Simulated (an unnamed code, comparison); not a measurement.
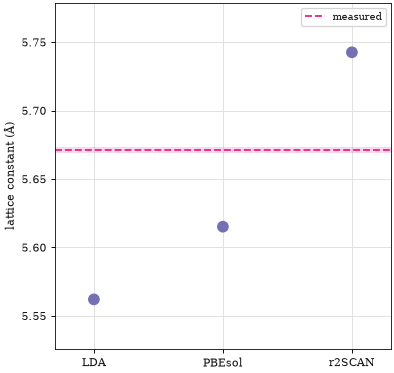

Method: density functional and related methods for the ideal system with static nuclei, beside a published experiment (unnamed code).

Lattice constant c (P6_3/mmc, standard setting) by several levels of theory beside the measured value for PdTe (NiAs-type hexagonal), space group P6_3/mmc (No. 194).

The measurement: powder X-ray diffraction; crushed melt-grown single crystals.

Settings: LDA: 420 eV, k mesh 12×12×8, own relaxed cell; PBEsol: 420 eV, k mesh 12×12×8, own relaxed cell; r2SCAN: 500 eV, k mesh 12×12×8, own relaxed cell.

The measured value is 5.671 ± 0.002 Å. Nearest: PBEsol. From nearest to farthest: PBEsol 5.615 (−1.0 %); r2SCAN 5.743 (+1.3 %); LDA 5.562 (−1.9 %) (values in Å). The measurement lies within the span of the levels.

Keep in mind: about the measurement and the calculation: same cell edge of the same NiAs-type phase; measured presumably at room temperature, computed with static nuclei.

Notes kept with the whole set of runs made for this paper; some concern runs or levels that aren't shown here:
- Cells, moduli and phonons were computed without spin-orbit coupling.
- Plain PBE (with or without D3, U or spin-orbit coupling) is not among the levels shown.

Run times: 8 of the runs behind this (unnamed code; inputs of 4 atoms) needed 6.3 s to 16 min of wall time each (median 1.9 min), on 2 threads of Arm Neoverse V1 or Intel Xeon at 2.7 GHz. Of these: r2SCAN single point, 6.3 s; r2SCAN elastic-constant run, 16 min. Each time covers all that its run computed. The hosts were shared, so the times are rough. The unnamed code was a development build.
